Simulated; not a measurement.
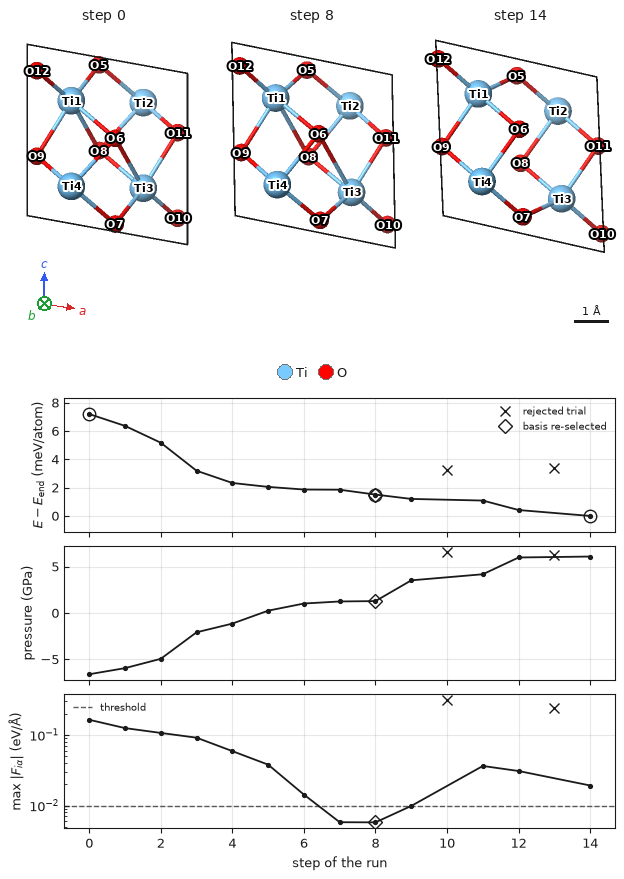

Frames of a relaxation of a crystal of TiO$_{2}$ (set up in P2_1/c), marked on the history of the run. The picture is a ball-and-stick view of the cell of the calculation, seen along the b axis.

Case: volume × 1.03, shape and atoms relaxed.

The calculation used DFT PBE, scalar-relativistic, plane waves, PAW. Settings: plane-wave cutoff 420 eV; k-point mesh 6 × 6 × 6; occupations gaussian; smearing width 0.02 eV; no spin polarisation; cell relaxed at fixed volume; force threshold 0.01 eV/Å; at most 30 steps.

**What happens along the run?**

The run was cut off at its time limit before the relaxation converged, so the last structure is only a point on the way. After 11 accepted moves (14 points after the start) the energy has fallen by 7.2 meV per atom. Largest force component: 0.16 eV/Å at the start, 0.019 eV/Å at the end. The pressure goes from −6.60 to 6.09 GPa. The line search rejected the trial steps at points 10, 13 of the run, counted from 0. At 1 point the geometry stayed and the basis and grid were re-selected for the new cell (energy shift of 0.3 meV per atom at most each time). The largest moves relative to the cell, 0.43 Å, are those of O5, O6, O7 and O8. O8 goes along [3 1 −3]. Largest moves by element: O 0.43 Å, Ti 0.24 Å. The drawn cell changes at constant volume: a 4.903 → 4.972 Å (+1.4 %), b 4.954 → 4.864 Å (−1.8 %), c 5.154 → 5.277 Å (+2.4 %), β 100.3° → 105.2°. Some distances before and after: Ti1–O8 2.328 → 2.992 Å, Ti1–O6 2.006 → 1.893 Å, Ti1–O7 2.159 → 2.059 Å, Ti1–Ti4 3.202 → 3.125 Å. Bond angles that change, for instance: Ti1–O6–Ti2 109.7° → 127.9°, Ti3–O9–Ti4 145.7° → 131.4°, O7–Ti3–O8 113.0° → 98.7°. The space group stays P2_1/c (No. 14). Energy changes below include the shifts from bases selected anew. From step 0 to 8: O atoms move most (0.19 Å), energy −5.7 meV per atom. From step 8 to 14: O atoms move most (0.27 Å), energy −1.5 meV per atom.

| step | E − E(0), meV/atom | largest force component, eV/Å | pressure, GPa | note |
| --- | --- | --- | --- | --- |
| 0 | 0.00 | 0.1644 | -6.60 |  |
| 1 | -0.84 | 0.1252 | -5.95 |  |
| 2 | -2.03 | 0.1070 | -4.94 |  |
| 3 | -4.01 | 0.0916 | -2.08 |  |
| 4 | -4.87 | 0.0590 | -1.14 |  |
| 5 | -5.15 | 0.0380 | 0.25 |  |
| 6 | -5.34 | 0.0143 | 1.02 |  |
| 7 | -5.35 | 0.0058 | 1.24 |  |
| 8 | -5.69 | 0.0058 | 1.28 | same geometry, new basis |
| 9 | -6.00 | 0.0099 | 3.52 |  |
| 10 | -3.97 | 0.3126 | 6.58 | rejected |
| 11 | -6.11 | 0.0364 | 4.18 |  |
| 12 | -6.78 | 0.0308 | 5.99 |  |
| 13 | -3.83 | 0.2438 | 6.30 | rejected |
| 14 | -7.20 | 0.0192 | 6.09 |  |

The PBE fixed-volume relaxation behind this (12 atoms in its input) was stopped at its time limit after 4.4 min of wall time on 2 threads of Arm Neoverse V2, with a peak memory of 0.71 GiB. Command: `dft run input.yaml --threads 2 --pin off --max-ram 5120MiB --backend cpu --events-out ev --progress --plain --runs-dir out`. The host was shared, and the program was a development build.
